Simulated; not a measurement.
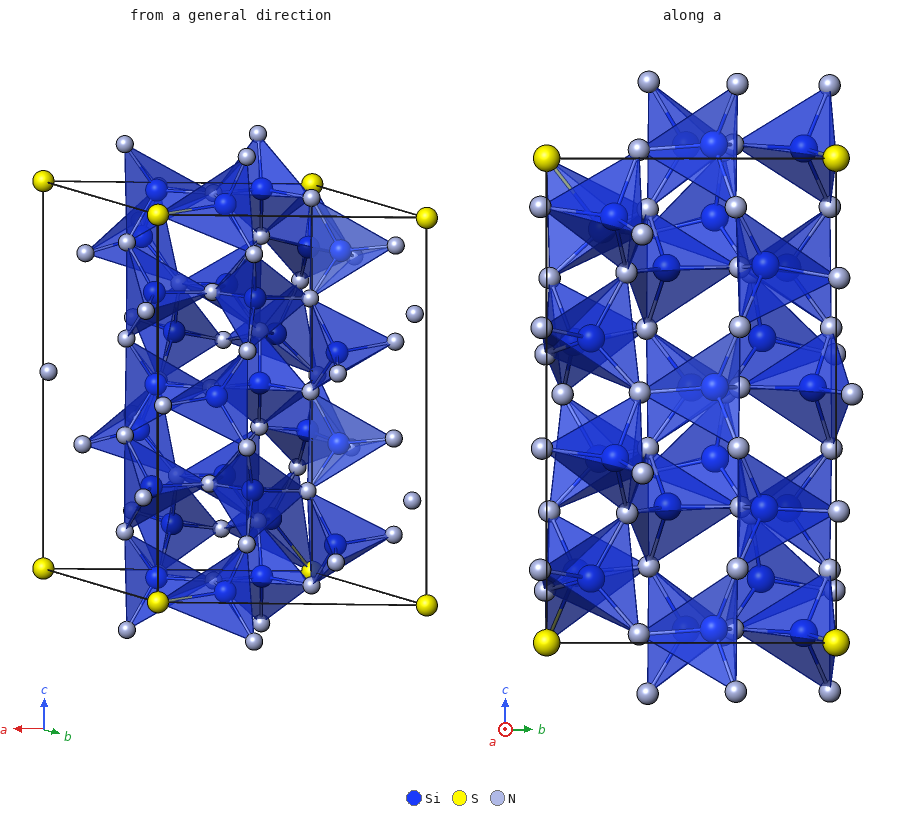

Polyhedral representation of a periodic structure, projected from a general direction and along the a axis. The parallelepiped is the simulation cell. Some neighbours outside the box are added.

Bond cut-offs: N–Si up to 2.11 Å, S–Si up to 2.51 Å (cut-off distances).

The composition is Si24SN31.

Give the coordination environment of N.

Answer. Each N has three Si.

How far does the bonding extend?

Answer. The bonds build a three-dimensional framework.

The cell started as a structure listed in the Materials Project, repeated into a supercell with a point defect put in. The atoms were relaxed in a fixed cell with DFT, PBE, plane-wave PAW, scalar-relativistic.

At this level of theory the cell isn't at rest (compressed, at 10 GPa), so its distances can differ from those at equilibrium, the more so the softer the solid.

Cost: the run behind this (56 atoms in its input) needed 6.4 min on 4 threads of Intel Xeon 6975P-C (Granite Rapids), with a peak memory of 3.6 GiB. The host was shared, so the time is rough. The program was a development build.
